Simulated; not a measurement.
## Geometry relaxation of HfGa₁₅As₁₆ (part 1 of 3)

HfGa₁₅As₁₆ (defect cell, 32 atoms in the cell), computed with DFT PBEsol, scalar-relativistic, plane waves, PAW, spin-polarised.

The structure derives from a Materials Project entry. It belongs to a series of runs on one base structure; here: Hf_Ga, charge +0, atoms relaxed at the host's cell.

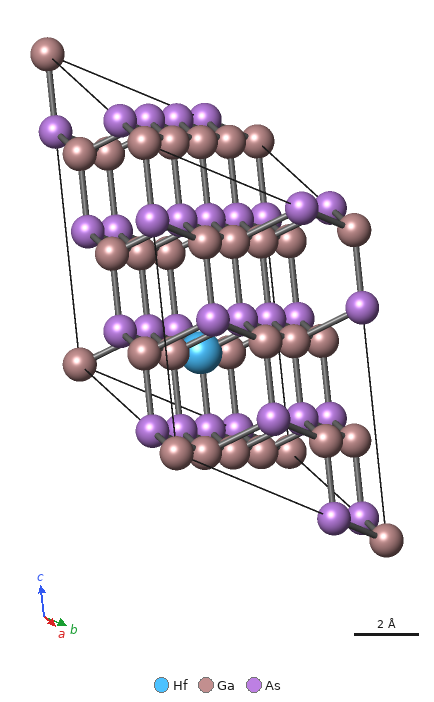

Fig. 1: The input geometry (ball-and-stick view of the cell of the calculation, seen slightly off an axis). An atom can appear more than once, as a periodic image. Near neighbours in the periodic cell (some may lie outside the picture): Hf has 4 As at 2.45 Å; Ga has 4 As at 2.45 Å; As has 3 Ga at 2.45 Å and 1 Hf at 2.45 Å; As has 4 Ga at 2.45 Å.

## Results in brief

```csv
quantity,value
outcome,converged
electrons treated,461
free energy,−148763.2720 eV
Fermi energy,9.351 eV
gap on the k-point mesh,none (metallic)
net moment of the cell,1.00 μB
integrated absolute moment,1.08 μB
final volume,724.46 Å³
largest force (length of the vector) at the end,0.002 eV/Å
hardware,"8 threads of Arm Neoverse V2, 24 GiB of memory available, shared host"
wall time,1.9 min (CPU time 15 min)
peak memory,4.1 GiB
```

Spin–orbit coupling is left out, which matters for Hf.

## Input
```yaml
crystal:
  lattice:
    - [5.6578590329, 5.6578590329, -5.6578590329]
    - [-5.6578590329, -5.6578590329, -5.6578590329]
    - [-5.6578590329, 5.6578590329, 5.6578590329]
  atoms:
    - { symbol: Hf, position: [0.25, 0.5, 0.25], spin: 0.2 }
    - { symbol: Ga, position: [0.5, 0.25, 0.25] }
    - { symbol: Ga, position: [0.75, 0.0, 0.25] }
    - { symbol: Ga, position: [0.75, 0.5, 0.75] }
    - { symbol: Ga, position: [0.0, 0.5, 0.5] }
    - { symbol: Ga, position: [0.25, 0.25, 0.5] }
    - { symbol: Ga, position: [0.5, 0.0, 0.5] }
    - { symbol: Ga, position: [0.75, 0.75, 0.5] }
    - { symbol: Ga, position: [1.0, 0.75, 0.25] }
    - { symbol: Ga, position: [0.5, 0.5, 0.0] }
    - { symbol: Ga, position: [0.75, 0.25, 0.0] }
    - { symbol: Ga, position: [0.0, 0.25, 0.75] }
    - { symbol: Ga, position: [0.25, 1.0, 0.75] }
    - { symbol: Ga, position: [0.5, 0.75, 0.75] }
    - { symbol: Ga, position: [0.0, 0.0, 0.0] }
    - { symbol: Ga, position: [0.25, 0.75, 0.0] }
    - { symbol: As, position: [0.25, 0.5, 0.0], spin: 0.2 }
    - { symbol: As, position: [0.5, 0.25, 0.0] }
    - { symbol: As, position: [0.75, 0.0, 0.0] }
    - { symbol: As, position: [0.75, 0.5, 0.5] }
    - { symbol: As, position: [0.0, 0.5, 0.25], spin: 0.2 }
    - { symbol: As, position: [0.25, 0.25, 0.25], spin: 0.2 }
    - { symbol: As, position: [0.5, 0.0, 0.25] }
    - { symbol: As, position: [0.75, 0.75, 0.25] }
    - { symbol: As, position: [0.0, 0.75, 0.0] }
    - { symbol: As, position: [0.5, 0.5, 0.75] }
    - { symbol: As, position: [0.75, 0.25, 0.75] }
    - { symbol: As, position: [0.0, 0.25, 0.5] }
    - { symbol: As, position: [0.25, 0.0, 0.5] }
    - { symbol: As, position: [0.5, 0.75, 0.5], spin: 0.2 }
    - { symbol: As, position: [0.0, 0.0, 0.75] }
    - { symbol: As, position: [0.25, 0.75, 0.75] }
  host:
    lattice:
      - [0.0, 2.8289295164, 2.8289295164]
      - [2.8289295164, 0.0, 2.8289295164]
      - [2.8289295164, 2.8289295164, 0.0]
    atoms:
      - { symbol: Ga, position: [0.0, 0.0, 0.0] }
      - { symbol: As, position: [0.25, 0.25, 0.25] }
basis:
  ecutwfc: 420
  xc_grid: 2
kpoints:
  mp_grid: { grid: [2, 2, 2], shift: [0.5, 0.5, 0.5] }
hamiltonian:
  xc: pbesol
scf:
  occupations: { method: gaussian, width: 0.02 }
  lower_state_search: "off"
output:
  forces: true
  stress: false
  eigenvalues: true
  populations: true
  charged_corrections:
    defect_position: [0.25, 0.5, 0.25]
    epsilon: [[16.1865, 0.0, 0.0], [0.0, 16.1865, 0.0], [0.0, 0.0, 16.1865]]
  write_density: true
  write_potential: true
  elf: true
  volumetric_format: npy
magnetization:
  spin_polarized: true
relax:
  adjacent_minimum: "off"
  f_tol: 0.03
  max_steps: 40
```

Launched with:
```bash
dft run input.yaml --threads 8 --pin off --max-ram 16384MiB --backend cpu --events-out ev --progress --plain --runs-dir out
```

## Log
```
Engine: dft, aarch64-unknown-linux-gnu
Pseudopotentials: kind: paw
Pseudopotential: Hf, paw, valence charge 26, recommended cutoff 420 eV (normal), Hf.paw
Pseudopotential: Ga, paw, valence charge 13, recommended cutoff 420 eV (normal), Ga.paw
Pseudopotential: As, paw, valence charge 15, recommended cutoff 420 eV (normal), As.paw
Functional definition: PBEsol
  exchange = pbesol_x
  correlation = pbesol_c
Crystal: 32 atoms, lattice volume = 724.463 Å³
Basis set: ecut = 420 eV, 14171 PW (Γ), exchange–correlation on 144×144×144 points (8 copies of the dense FFT grid, shifted against one another)
Bands: 278, of which v1, the nominal top of the filled ones, is band 231 counted from 1 (230 counted from 0)
Symmetry: 24 space group operations
Space group: I-43m (ITA 217), of the structure as read, at distance tolerance 9.0e-5 Å
Magnetic group: BNS 217.78 (UNI 1580), of the structure as read, at distance tolerance 9.0e-5 Å
k-points: 2 of 8 (time reversal used)
Non-local potential: Hf, projectors of the file, l = 0: 3, l = 1: 2, l = 2: 2, l = 3: 3
Non-local potential: Ga, projectors of the file, l = 0: 2, l = 1: 2, l = 2: 3, l = 3: 1
Non-local potential: As, projectors of the file, l = 0: 2, l = 1: 2, l = 2: 3, l = 3: 1
PAW form: soft (Blöchl's): semilocal exchange-correlation on the pseudo side does not see the compensation charge
PAW frozen core: Hf, regenerated for the run's functional, and the local potential with it (the file was generated under x = pbe(κ = 0.804, μ = 0.2195149727645171), c = pbe(β = 0.06672455060314922))
PAW frozen core: Ga, regenerated for the run's functional, and the local potential with it (the file was generated under x = pbe(κ = 0.804, μ = 0.2195149727645171), c = pbe(β = 0.06672455060314922))
PAW frozen core: As, regenerated for the run's functional, and the local potential with it (the file was generated under x = pbe(κ = 0.804, μ = 0.2195149727645171), c = pbe(β = 0.06672455060314922))
PAW one-centre angular grid: Hf, 590 points (default); XC on 64 Gauss nodes
PAW one-centre angular grid: Ga, 590 points (default); XC on 64 Gauss nodes
PAW one-centre angular grid: As, 590 points (default); XC on 64 Gauss nodes
Initial density: superposition of atomic densities (chi_scale 0.1, normalization cell, long waves kept (reshape's long-wave potential 0.19 eV rms))
Starting moments: Σ|m| = 1 μB on 5 of 32 sites
Initial wavefunctions: pseudopotential atomic-orbital guess
Functional: x = pbesol(κ = 0.804, μ = 0.12345679012345678), c = pbesol(β = 0.046)
SCF iter   1: F=—  HF=-148780.950322 eV  |F-HF|=—  |Δ(HF+E_count)|=         —  Δρ=3.76e-2 (↑3.52e-2 ↓3.76e-2)  dr2=1.80e2  dr2_m=2.30e-1  M=0.278 μB ∫|m|=0.279 μB  β_m=0.30  ethr=3.10e-3  ⟨swp⟩=6.0  Hψ=3805  notcnv=0
preconditioner: auto → Resta (q_TF=auto, 2.530 Å⁻¹)  ε∞=3.9  [insulator: Δε(μ)=0.179 eV  Ē_g=13.853 eV  σ=0.020 eV  W_gap=0.77  n_scr=200 (ndim 8)  ℏωp=23.6 eV  f_vac=0.002  D(μ)=55.26/eV (n_scr^D=626)  ε∞_Penn≈3.9]
spin=Collinear: Resta preconditioning applied to the charge; magnetization (m = ρ↑ − ρ↓) channel mixes plain (no charge-response kernel on spin).
SCF iter   2: F=—  HF=-148764.974728 eV  |F-HF|=—  |Δ(HF+E_count)|=    1.60e1  Δρ=1.56e-2 (↑1.56e-2 ↓1.54e-2)  dr2=7.22e0  dr2_m=1.14e-1  M=0.319 μB ∫|m|=0.325 μB  β_m=0.30  ethr=3.10e-3  ⟨swp⟩=3.0  Hψ=2266  notcnv=0  defer=160
preconditioner: auto → Kerker (q_TF=auto, 2.530 Å⁻¹)  [metal: Δε(μ)=0.017 eV  Ē_g=13.947 eV  σ=0.020 eV  W_gap=0.40  n_scr=200 (ndim 8)  ℏωp=23.6 eV  f_vac=0.004  D(μ)=35.98/eV (n_scr^D=320)]
spin=Collinear: Kerker preconditioning applied to the charge; magnetization (m = ρ↑ − ρ↓) channel mixes plain (no charge-response kernel on spin).
SCF iter   3: F=—  HF=-148763.822137 eV  |F-HF|=—  |Δ(HF+E_count)|=    1.15e0  Δρ=1.22e-2 (↑1.17e-2 ↓1.22e-2)  dr2=4.06e0  dr2_m=5.77e-2  M=0.714 μB ∫|m|=0.727 μB  β_m=0.30  ethr=1.57e-3  ⟨swp⟩=2.5  Hψ=1478  notcnv=0  defer=154
SCF iter   4: F=—  HF=-148763.023523 eV  |F-HF|=—  |Δ(HF+E_count)|=   7.99e-1  Δρ=3.39e-3 (↑3.39e-3 ↓3.34e-3)  dr2=2.06e-1  dr2_m=3.61e-2  M=0.993 μB ∫|m|=1.010 μB  β_m=0.30  ethr=8.81e-4  ⟨swp⟩=2.0  Hψ=2076  notcnv=0  defer=154
SCF iter   5: F=—  HF=-148762.908381 eV  |F-HF|=—  |Δ(HF+E_count)|=   1.15e-1  Δρ=2.57e-3 (↑2.57e-3 ↓2.47e-3)  dr2=1.43e-1  dr2_m=1.81e-2  M=1.000 μB ∫|m|=1.020 μB  β_m=0.30  ethr=4.46e-5  ⟨swp⟩=3.0  Hψ=2227  notcnv=0  defer=154
SCF iter   6: F=—  HF=-148762.949673 eV  |F-HF|=—  |Δ(HF+E_count)|=   4.13e-2  Δρ=1.78e-3 (↑1.78e-3 ↓1.32e-3)  dr2=4.86e-2  dr2_m=1.09e-2  M=1.000 μB ∫|m|=1.028 μB  β_m=0.30  ethr=3.09e-5  ⟨swp⟩=3.0  Hψ=2212  notcnv=0  defer=154
SCF iter   7: F=—  HF=-148762.939371 eV  |F-HF|=—  |Δ(HF+E_count)|=   1.03e-2  Δρ=1.28e-3 (↑1.28e-3 ↓1.14e-3)  dr2=2.87e-2  dr2_m=5.85e-3  M=1.000 μB ∫|m|=1.038 μB  β_m=0.30  ethr=1.05e-5  ⟨swp⟩=2.2  Hψ=1921  notcnv=0  defer=154
SCF iter   8: F=—  HF=-148762.942281 eV  |F-HF|=—  |Δ(HF+E_count)|=   2.91e-3  Δρ=8.38e-4 (↑6.70e-4 ↓8.38e-4)  dr2=1.22e-2  dr2_m=2.59e-3  M=1.000 μB ∫|m|=1.046 μB  β_m=0.30  ethr=6.22e-6  ⟨swp⟩=3.0  Hψ=1628  notcnv=0  defer=154
Mixer restart at iter 8: flushing history
spin-set hold released at iteration 8 (site moments contracting): the magnetisation degrees of freedom join the quasi-Newton model from the next iteration; the mixer history was flushed
SCF iter   9: F=—  HF=-148762.941742 eV  |F-HF|=—  |Δ(HF+E_count)|=   5.39e-4  Δρ=6.34e-4 (↑4.87e-4 ↓6.34e-4)  dr2=4.38e-3  dr2_m=1.50e-3  M=1.000 μB ∫|m|=1.053 μB  β_m=0.47  ethr=2.64e-6  ⟨swp⟩=2.0  Hψ=1474  notcnv=0  defer=154
preconditioner: auto → Resta (q_TF=auto, 2.530 Å⁻¹)  ε∞=3.7  [insulator: Δε(μ)=0.148 eV  Ē_g=14.259 eV  σ=0.020 eV  W_gap=0.77  n_scr=200 (ndim 8)  ℏωp=23.6 eV  f_vac=0.067  D(μ)=24.51/eV (n_scr^D=176)  ε∞_Penn≈3.7]
spin=Collinear: Resta preconditioning applied to the charge; magnetization (m = ρ↑ − ρ↓) channel mixes plain (no charge-response kernel on spin).
SCF iter  10: F=—  HF=-148762.943430 eV  |F-HF|=—  |Δ(HF+E_count)|=   1.69e-3  Δρ=2.35e-4 (↑2.21e-4 ↓2.35e-4)  dr2=3.23e-4  dr2_m=2.90e-4  M=1.000 μB ∫|m|=1.068 μB  β_m=0.52  ethr=9.50e-7  ⟨swp⟩=2.5  Hψ=1890  notcnv=0  defer=154
SCF iter  11: F=—  HF=-148762.944080 eV  |F-HF|=—  |Δ(HF+E_count)|=   6.50e-4  Δρ=8.64e-5 (↑8.64e-5 ↓7.17e-5)  dr2=5.85e-5  dr2_m=3.02e-5  M=1.000 μB ∫|m|=1.079 μB  β_m=0.69  ethr=7.01e-8  ⟨swp⟩=3.0  Hψ=2125  notcnv=0  defer=154
SCF iter  12: F=—  HF=-148762.944187 eV  |F-HF|=—  |Δ(HF+E_count)|=   1.07e-4  Δρ=3.31e-5 (↑3.31e-5 ↓1.77e-5)  dr2=2.21e-5  dr2_m=2.42e-6  M=1.000 μB ∫|m|=1.084 μB  β_m=0.78  ethr=4.88e-9  ⟨swp⟩=16.5  Hψ=11476  notcnv=0
SCF iter  13: F=-148762.944194 eV  HF=-148762.944194 eV  |F-HF|=3.08e-7  |Δ(HF+E_count)|=   6.86e-6  Δρ=5.07e-6 (↑5.07e-6 ↓5.02e-6)  dr2=8.46e-7  dr2_m=1.69e-8  M=1.000 μB ∫|m|=1.085 μB  ethr=4.79e-9  ⟨swp⟩=8.2  Hψ=8089  notcnv=0
SCF 1 converged in 13 iterations: F = -148762.944194 eV  dr2 = 8.46e-7
  greatest PAW one-centre occupation: 0.999 electrons in one spin orbital (limit 2), on the As atom at site 31 (counted from 0), in its partial waves of l = 2
relax step   1: F+E_penalty+E_count = -148762.94419407 eV  Δ(F+E_penalty+E_count) = +0.000e0 eV  max|allowed force component| = 7.992e-1 eV/Å  Δτ_max = 0.0000 Å  (13 SCF iters, dr2 threshold 2.25e-5 eV, accepted)
Initial density: handed on by an earlier stage of this run
Starting moments: Σ|m| = 1 μB on 5 of 32 sites; this step starts from the density that it was given
Initial wavefunctions: those handed on with the density
iter 1 solved again at ethr=2.84e-4 eV; its pass at ethr=3.10e-3 eV (dr2=1.31e0 eV) is discarded
SCF iter   1: F=—  HF=-148763.414976 eV  |F-HF|=—  |Δ(HF+E_count)|=         —  Δρ=4.55e-3 (↑4.55e-3 ↓3.80e-3)  dr2=1.32e0  dr2_m=2.79e-2  M=1.000 μB ∫|m|=1.080 μB  β_m=0.30  ethr=2.84e-4  ⟨swp⟩=1.2  Hψ=3181  notcnv=0  defer=154
preconditioner: auto → Kerker (q_TF=auto, 2.530 Å⁻¹)  [metal: Δε(μ)=0.000 eV  Ē_g=14.251 eV  σ=0.020 eV  W_gap=0.00  n_scr=200 (ndim 8)  ℏωp=23.6 eV  f_vac=0.067  D(μ)=14.11/eV (n_scr^D=78)]
spin=Collinear: Kerker preconditioning applied to the charge; magnetization (m = ρ↑ − ρ↓) channel mixes plain (no charge-response kernel on spin).
SCF iter   2: F=—  HF=-148763.316522 eV  |F-HF|=—  |Δ(HF+E_count)|=   9.85e-2  Δρ=3.06e-3 (↑3.06e-3 ↓2.78e-3)  dr2=6.45e-1  dr2_m=1.30e-2  M=1.000 μB ∫|m|=1.081 μB  β_m=0.61  ethr=2.84e-4  ⟨swp⟩=2.0  Hψ=1026  notcnv=0  defer=154
preconditioner: auto → Resta (q_TF=auto, 2.530 Å⁻¹)  ε∞=3.7  [insulator: Δε(μ)=0.103 eV  Ē_g=14.256 eV  σ=0.020 eV  W_gap=0.51  n_scr=200 (ndim 8)  ℏωp=23.6 eV  f_vac=0.067  D(μ)=14.72/eV (n_scr^D=78)  ε∞_Penn≈3.7]
spin=Collinear: Resta preconditioning applied to the charge; magnetization (m = ρ↑ − ρ↓) channel mixes plain (no charge-response kernel on spin).
SCF iter   3: F=—  HF=-148763.240564 eV  |F-HF|=—  |Δ(HF+E_count)|=   7.60e-2  Δρ=8.82e-4 (↑8.82e-4 ↓5.42e-4)  dr2=6.19e-3  dr2_m=1.40e-3  M=1.000 μB ∫|m|=1.090 μB  β_m=0.51  ethr=1.40e-4  ⟨swp⟩=2.8  Hψ=1923  notcnv=0  defer=154
SCF iter   4: F=—  HF=-148763.231028 eV  |F-HF|=—  |Δ(HF+E_count)|=   9.54e-3  Δρ=6.84e-4 (↑6.84e-4 ↓2.76e-4)  dr2=5.39e-3  dr2_m=9.69e-4  M=1.000 μB ∫|m|=1.092 μB  β_m=0.76  ethr=1.34e-6  ⟨swp⟩=3.0  Hψ=2400  notcnv=0  defer=157
SCF iter   5: F=—  HF=-148763.233055 eV  |F-HF|=—  |Δ(HF+E_count)|=   2.03e-3  Δρ=3.19e-4 (↑3.19e-4 ↓1.94e-4)  dr2=7.18e-3  dr2_m=8.12e-5  M=1.000 μB ∫|m|=1.099 μB  β_m=0.68  ethr=1.17e-6  ⟨swp⟩=2.0  Hψ=1904  notcnv=0  defer=157
SCF iter   6: F=—  HF=-148763.232165 eV  |F-HF|=—  |Δ(HF+E_count)|=   8.90e-4  Δρ=9.59e-5 (↑9.59e-5 ↓6.82e-5)  dr2=7.52e-4  dr2_m=7.40e-6  M=1.000 μB ∫|m|=1.101 μB  β_m=0.82  ethr=1.17e-6  ⟨swp⟩=2.0  Hψ=1992  notcnv=0  defer=157
SCF iter   7: F=-148763.232054 eV  HF=-148763.232070 eV  |F-HF|=1.58e-5  |Δ(HF+E_count)|=   9.51e-5  Δρ=1.76e-5 (↑1.56e-5 ↓1.76e-5)  dr2=1.15e-5  dr2_m=1.72e-7  M=1.000 μB ∫|m|=1.102 μB  ethr=8.66e-9  ⟨swp⟩=13.0  Hψ=9102  notcnv=0
SCF 2 converged in 7 iterations: F = -148763.232054 eV  dr2 = 1.15e-5
  greatest PAW one-centre occupation: 0.999 electrons in one spin orbital (limit 2), on the As atom at site 26 (counted from 0), in its partial waves of l = 2
relax step   2: F+E_penalty+E_count = -148763.23205405 eV  Δ(F+E_penalty+E_count) = -2.879e-1 eV  max|allowed force component| = 2.515e-1 eV/Å  Δτ_max = 0.1502 Å  (7 SCF iters, dr2 threshold 3.99e-5 eV, accepted)
SCF iter   1: F=—  HF=-148763.284954 eV  |F-HF|=—  |Δ(HF+E_count)|=         —  Δρ=1.26e-3 (↑1.26e-3 ↓1.14e-3)  dr2=1.03e-1  dr2_m=2.59e-3  M=1.000 μB ∫|m|=1.105 μB  β_m=0.30  ethr=2.45e-4  ⟨swp⟩=4.0  Hψ=1635  notcnv=0  defer=162
preconditioner: auto → Resta (q_TF=auto, 2.530 Å⁻¹)  ε∞=3.7  [insulator: Δε(μ)=0.233 eV  Ē_g=14.243 eV  σ=0.020 eV  W_gap=0.69  n_scr=200 (ndim 8)  ℏωp=23.6 eV  f_vac=0.068  D(μ)=21.48/eV (n_scr^D=140)  ε∞_Penn≈3.7]
spin=Collinear: Resta preconditioning applied to the charge; magnetization (m = ρ↑ − ρ↓) channel mixes plain (no charge-response kernel on spin).
SCF iter   2: F=—  HF=-148763.272072 eV  |F-HF|=—  |Δ(HF+E_count)|=   1.29e-2  Δρ=6.93e-4 (↑6.93e-4 ↓6.58e-4)  dr2=9.57e-3  dr2_m=1.30e-3  M=1.000 μB ∫|m|=1.102 μB  β_m=0.37  ethr=2.24e-5  ⟨swp⟩=2.2  Hψ=1311  notcnv=0  defer=161
SCF iter   3: F=—  HF=-148763.271042 eV  |F-HF|=—  |Δ(HF+E_count)|=   1.03e-3  Δρ=3.87e-4 (↑3.87e-4 ↓3.41e-4)  dr2=1.38e-3  dr2_m=4.16e-4  M=1.000 μB ∫|m|=1.100 μB  β_m=0.52  ethr=2.08e-6  ⟨swp⟩=2.0  Hψ=1228  notcnv=0  defer=161
SCF iter   4: F=—  HF=-148763.271350 eV  |F-HF|=—  |Δ(HF+E_count)|=   3.07e-4  Δρ=1.20e-4 (↑1.20e-4 ↓1.03e-4)  dr2=1.90e-4  dr2_m=2.96e-5  M=1.000 μB ∫|m|=1.097 μB  β_m=0.51  ethr=3.00e-7  ⟨swp⟩=2.0  Hψ=1874  notcnv=0  defer=161
SCF iter   5: F=—  HF=-148763.271332 eV  |F-HF|=—  |Δ(HF+E_count)|=   1.73e-5  Δρ=2.65e-5 (↑2.65e-5 ↓2.15e-5)  dr2=1.25e-5  dr2_m=7.60e-7  M=1.000 μB ∫|m|=1.097 μB  β_m=0.72  ethr=4.13e-8  ⟨swp⟩=2.2  Hψ=1872  notcnv=0  defer=161
iter 6 did not close the SCF: its close was put off for a magnetic moment that had not settled (scf_convergence_deferred on its scf_iter line)
SCF iter   6: F=-148763.271335 eV  HF=-148763.271335 eV  |F-HF|=3.05e-7  |Δ(HF+E_count)|=   3.25e-6  Δρ=6.93e-6 (↑6.93e-6 ↓5.57e-6)  dr2=1.11e-6  dr2_m=5.37e-8  M=1.000 μB ∫|m|=1.096 μB  β_m=0.74  ethr=8.58e-10  ⟨swp⟩=14.0  Hψ=10076  notcnv=0
SCF iter   7: F=-148763.271336 eV  HF=-148763.271336 eV  |F-HF|=1.57e-7  |Δ(HF+E_count)|=   2.45e-7  Δρ=2.70e-6 (↑2.70e-6 ↓2.66e-6)  dr2=2.08e-7  dr2_m=4.23e-9  M=1.000 μB ∫|m|=1.096 μB  ethr=2.41e-10  ⟨swp⟩=6.0  Hψ=6948  notcnv=0
SCF 3 converged in 7 iterations: F = -148763.271336 eV  dr2 = 2.08e-7
  greatest PAW one-centre occupation: 0.999 electrons in one spin orbital (limit 2), on the As atom at site 19 (counted from 0), in its partial waves of l = 2
relax step   3: F+E_penalty+E_count = -148763.27133557 eV  Δ(F+E_penalty+E_count) = -3.928e-2 eV  max|allowed force component| = 3.528e-2 eV/Å  Δτ_max = 0.0468 Å  (7 SCF iters, dr2 threshold 3.95e-6 eV, accepted)
SCF iter   1: F=—  HF=-148763.272013 eV  |F-HF|=—  |Δ(HF+E_count)|=         —  Δρ=1.51e-4 (↑1.51e-4 ↓1.34e-4)  dr2=1.57e-3  dr2_m=3.42e-5  M=1.000 μB ∫|m|=1.095 μB  β_m=0.30  ethr=2.95e-6  ⟨swp⟩=2.0  Hψ=1535  notcnv=0  defer=161
preconditioner: auto → Resta (q_TF=auto, 2.530 Å⁻¹)  ε∞=3.8  [insulator: Δε(μ)=0.203 eV  Ē_g=14.239 eV  σ=0.020 eV  W_gap=0.74  n_scr=200 (ndim 8)  ℏωp=23.6 eV  f_vac=0.068  D(μ)=23.96/eV (n_scr^D=176)  ε∞_Penn≈3.8]
spin=Collinear: Resta preconditioning applied to the charge; magnetization (m = ρ↑ − ρ↓) channel mixes plain (no charge-response kernel on spin).
SCF iter   2: F=—  HF=-148763.271813 eV  |F-HF|=—  |Δ(HF+E_count)|=   2.00e-4  Δρ=8.02e-5 (↑8.02e-5 ↓7.65e-5)  dr2=1.29e-4  dr2_m=1.70e-5  M=1.000 μB ∫|m|=1.096 μB  β_m=0.36  ethr=3.41e-7  ⟨swp⟩=1.5  Hψ=1283  notcnv=0  defer=161
SCF iter   3: F=—  HF=-148763.271820 eV  |F-HF|=—  |Δ(HF+E_count)|=   6.59e-6  Δρ=4.61e-5 (↑4.61e-5 ↓4.06e-5)  dr2=1.86e-5  dr2_m=5.81e-6  M=1.000 μB ∫|m|=1.096 μB  β_m=0.51  ethr=2.81e-8  ⟨swp⟩=2.0  Hψ=1227  notcnv=0  defer=161
SCF iter   4: F=—  HF=-148763.272035 eV  |F-HF|=—  |Δ(HF+E_count)|=   2.16e-4  Δρ=1.49e-5 (↑1.49e-5 ↓1.23e-5)  dr2=2.60e-6  dr2_m=4.70e-7  M=1.000 μB ∫|m|=1.096 μB  β_m=0.51  ethr=4.03e-9  ⟨swp⟩=2.0  Hψ=1874  notcnv=0  defer=161
SCF iter   5: F=—  HF=-148763.272035 eV  |F-HF|=—  |Δ(HF+E_count)|=   1.24e-7  Δρ=3.14e-6 (↑3.14e-6 ↓2.43e-6)  dr2=1.43e-7  dr2_m=1.18e-8  M=1.000 μB ∫|m|=1.096 μB  β_m=0.70  ethr=5.63e-10  ⟨swp⟩=2.0  Hψ=1871  notcnv=0  defer=161
iter 6 did not close the SCF: its close was put off for a magnetic moment that had not settled (scf_convergence_deferred on its scf_iter line)
SCF iter   6: F=-148763.272035 eV  HF=-148763.272035 eV  |F-HF|=3.67e-9  |Δ(HF+E_count)|=   4.17e-8  Δρ=8.47e-7 (↑8.47e-7 ↓6.26e-7)  dr2=1.17e-8  dr2_m=9.99e-10  M=1.000 μB ∫|m|=1.097 μB  β_m=0.73  ethr=2.17e-11  ⟨swp⟩=12.0  Hψ=7338  notcnv=0
SCF iter   7: F=-148763.272035 eV  HF=-148763.272035 eV  |F-HF|=1.92e-9  |Δ(HF+E_count)|=   2.85e-9  Δρ=2.94e-7 (↑2.94e-7 ↓2.87e-7)  dr2=2.13e-9  dr2_m=7.41e-11  M=1.000 μB ∫|m|=1.097 μB  ethr=2.53e-12  ⟨swp⟩=4.0  Hψ=5771  notcnv=0
SCF 4 converged in 7 iterations: F = -148763.272035 eV  dr2 = 2.13e-9
relax step   4: F+E_penalty+E_count = -148763.27203502 eV  Δ(F+E_penalty+E_count) = -6.994e-4 eV  max|allowed force component| = 2.416e-3 eV/Å  Δτ_max = 0.0053 Å  (7 SCF iters, accepted)
```
